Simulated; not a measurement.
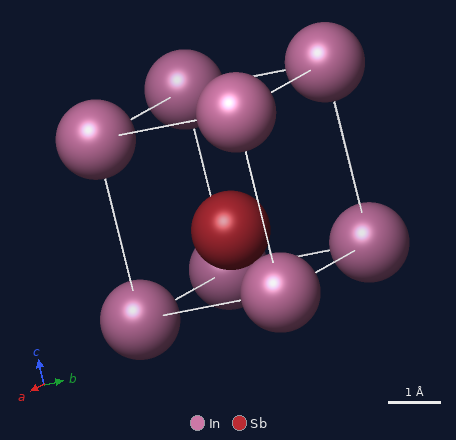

Spheres-only drawing of the structure, looking slightly off an axis. The parallelepiped is the simulation cell.

The program read this input:
```yaml
crystal:
  lattice:
    - [0.0, 3.3174071563, 3.3174071563]
    - [3.3174071563, 0.0, 3.3174071563]
    - [3.3174071563, 3.3174071563, 0.0]
  atoms:
    - { symbol: In, position: [0.0, 0.0, 0.0] }
    - { symbol: Sb, position: [0.25, 0.25, 0.25] }
basis:
  ecutwfc: 500
kpoints:
  mp_grid: { grid: [14, 14, 14] }
  band_path:
    path:
      - [[0.0, 0.0, 0.0], [-0.5, -0.5, 0.0], [-0.375, -0.375, 0.25]]
      - [[-0.375, 0.0, 0.375], [0.0, 0.0, 0.0], [0.0, 0.0, 0.5], [-0.5, -0.25, 0.25], [-0.5, -0.5, 0.0]]
    npoints: 14
hamiltonian:
  xc: r2scan
scf:
  occupations: { method: gaussian, width: 0.1 }
  n_extra_bands: 6
output:
  forces: true
  stress: true
  eigenvalues: true
  populations: true
  dos: { projected: true, de: 0.02, nscf_kmesh: { grid: [17, 17, 17] } }
  bader: true
  write_density: true
  write_potential: true
  elf: true
  volumetric_format: npy
```
Run as:
```sh
dft run input.yaml --threads 1 --pin off --max-ram 2560MiB --backend cpu --events-out ev --progress --plain --runs-dir out
```

Level of theory and settings: DFT r2SCAN, scalar-relativistic, plane waves, PAW, plane-wave cutoff 500 eV, a 14×14×14 k-point grid, Gaussian smearing of 0.1 eV, no spin polarisation.

Q: Predict the Bader charges.

A: In +0.53 e; Sb -0.53 e.

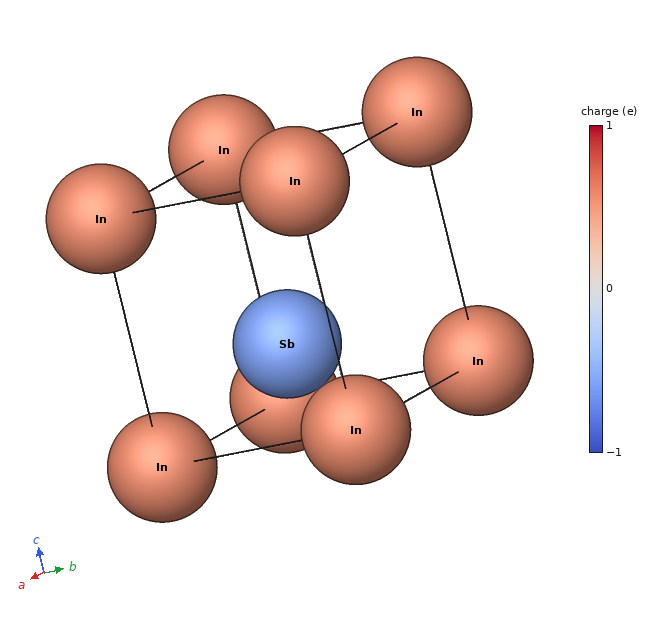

The atoms coloured by those charges.

Provenance: a structure as deposited in the Crystallography Open Database. Earlier steps of the study may have refined or changed the cell and positions. It was the input of a calculation with the program.

Run time: the r2SCAN single point behind this (2 atoms in its input) took 45 s on one thread of Intel Xeon 6975P-C (Granite Rapids), with a peak memory of 0.7 GiB. The host was shared, so the time is rough. The program was a development build.
